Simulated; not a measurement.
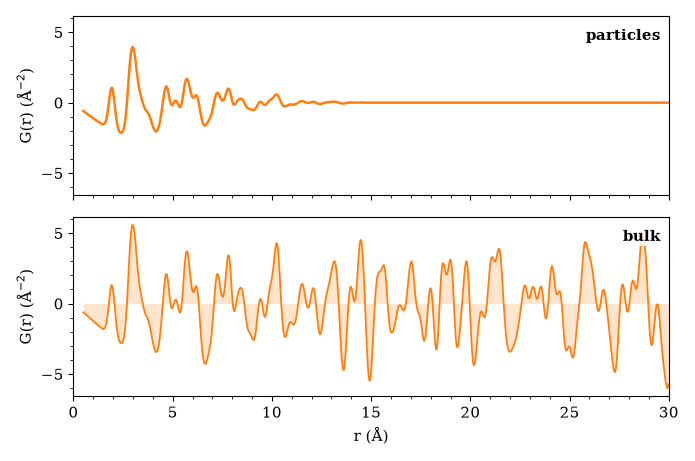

Computed X-ray G(r), with each pair weighted by the product of the atomic numbers (X-ray weights at Q = 0) and a uniform peak width σ = 0.15 Å, for spherical particles of CuO with the bulk structure: the bulk G(r) is multiplied by the envelope of a sphere of diameter D, 1 − 3r/2D + r³/2D³, with no surface relaxation. The number density is 0.0984 atoms per Å³. Basis of the simulation: the input geometry of an electronic-structure calculation (not necessarily at equilibrium).

Q: How large are the particles?

A: About 15 Å (1.5 nm): the signal is half of the bulk amplitude at r ≈ 5.2 Å and vanishes at r = D, fading from view somewhat earlier.

Q: Roughly how many atoms does one particle hold?

A: About 170 (number density 0.0984 Å⁻³ times πD³/6).

Timing: the calculation behind this (4 atoms in its input) took 17 s of wall time on 2 threads (processor not recorded). The program was a development build.
